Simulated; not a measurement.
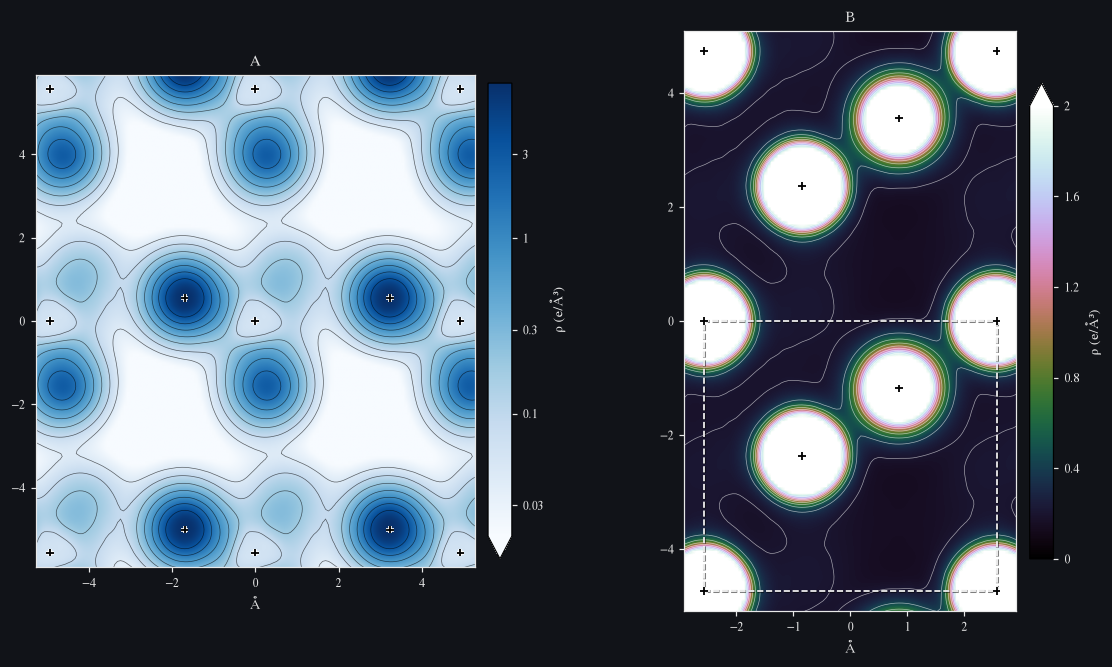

The valence charge density (pseudo) of 2 systems, each on a plane through atoms (crosses mark nuclei in the plane).

These are results of an electronic-structure code, DFT PBE, scalar-relativistic, plane waves, PAW, not measurements.

System 1: Ti6O, the (100) plane of the conventional cell. Space group P-31m; not relaxed (largest force 0.5 eV/Å); computed without spin polarisation.

System 2: Al2O3, the (11̄0) plane of the conventional cell. Space group Cmc2₁; a cell that goes back to a database of computed crystals (as listed there, or changed since), not necessarily the ambient phase; computed pressure about 5 GPa in this cell.

```yaml
crystal:
  lattice:
    - [9.67112, 0.00000, 0.00000]
    - [0.00000, 5.50434, 0.00000]
    - [0.00000, 0.00000, 4.92453]
  atoms:
    - { symbol: Al, position: [0.33185, 0.33952, 0.43177] }
    - { symbol: Al, position: [0.83185, 0.83952, 0.43177] }
    - { symbol: Al, position: [0.16815, 0.83952, 0.43177] }
    - { symbol: Al, position: [0.66815, 0.33952, 0.43177] }
    - { symbol: Al, position: [0.33185, 0.66048, 0.93177] }
    - { symbol: Al, position: [0.83185, 0.16048, 0.93177] }
    - { symbol: Al, position: [0.16815, 0.16048, 0.93177] }
    - { symbol: Al, position: [0.66815, 0.66048, 0.93177] }
    - { symbol: O, position: [0.00000, 0.21910, 0.98915] }
    - { symbol: O, position: [0.50000, 0.71910, 0.98915] }
    - { symbol: O, position: [0.27889, 0.37995, 0.08752] }
    - { symbol: O, position: [0.77889, 0.87995, 0.08752] }
    - { symbol: O, position: [0.22111, 0.87995, 0.08752] }
    - { symbol: O, position: [0.72111, 0.37995, 0.08752] }
    - { symbol: O, position: [0.27889, 0.62005, 0.58752] }
    - { symbol: O, position: [0.77889, 0.12005, 0.58752] }
    - { symbol: O, position: [0.22111, 0.12005, 0.58752] }
    - { symbol: O, position: [0.72111, 0.62005, 0.58752] }
    - { symbol: O, position: [0.00000, 0.78090, 0.48915] }
    - { symbol: O, position: [0.50000, 0.28090, 0.48915] }
```

Which map belongs to which system?

Panel A is system 2, Al2O3: the plane holds Al and O. Al–O (1.78 Å): ρ is about 0.74 e/Å³ halfway. Panel B is system 1, Ti6O: the plane holds Ti and O. Ti–O (2.08 Å): the density is about 0.48 e/Å³ at the midpoint.

Of two timed runs behind this (PBE single point; inputs of 7 to 10 atoms), the shorter took 19 s of wall time and the longer 33 s, on 2 threads of Intel Xeon at 2.7 GHz. Launch command: `dft run input.yaml --threads 2 --pin off --max-ram 5120MiB --backend cpu --events-out ev --progress --plain --runs-dir out`. The hosts were shared with other jobs. The program was a development build.
